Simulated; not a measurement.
Convergence test: the k-point mesh is varied and all else is held.
- system: CaIn (Pm-3m, 2 atoms in the cell)
- method: DFT PBE, scalar-relativistic, plane waves, PAW; cutoff 420 eV, Gaussian smearing of 0.1 eV
ΔE is the free energy less its value at the densest setting, 18×18×18.
Dashed lines or grey bands mark the tolerance: 1 meV/atom and 0.1 GPa.
On logarithmic panels, open markers lie below the reference value and filled ones above.
Values: 1×1×1, 2×2×2, 4×4×4, 6×6×6, 8×8×8, 10×10×10, 12×12×12, 14×14×14, 16×16×16 and 18×18×18.

How do the results converge (to 1 meV/atom and 0.1 GPa)?

Answer. The free energy at the last setting but one, 16×16×16, is still more than 1 meV/atom from the densest setting's value, so the scan doesn't show it converged. The closer agreement at 10×10×10 and 14×14×14 is by chance. It is off by 2900 meV/atom at 1×1×1, 7.5 meV/atom at 8×8×8 and 2 meV/atom at 16×16×16. The pressure is within 0.1 GPa of the densest setting's value from 6×6×6 on. It is off by 7.2 GPa at 1×1×1, 0.82 GPa at 2×2×2 and 0.28 GPa at 4×4×4. The system is metallic at this level, and the Fermi surface makes the k-point sum converge slowly and unevenly.

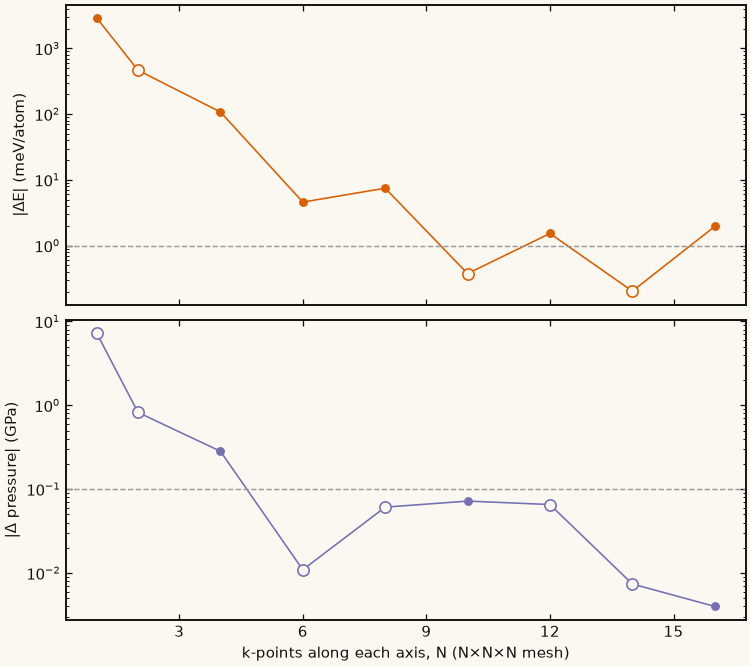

Cost: 10 timed runs behind this (PBE single point; inputs of 2 atoms) needed 0.65 to 6 s of wall time each (median 1.7 s), on 2 threads (processor not recorded). The program was a development build.
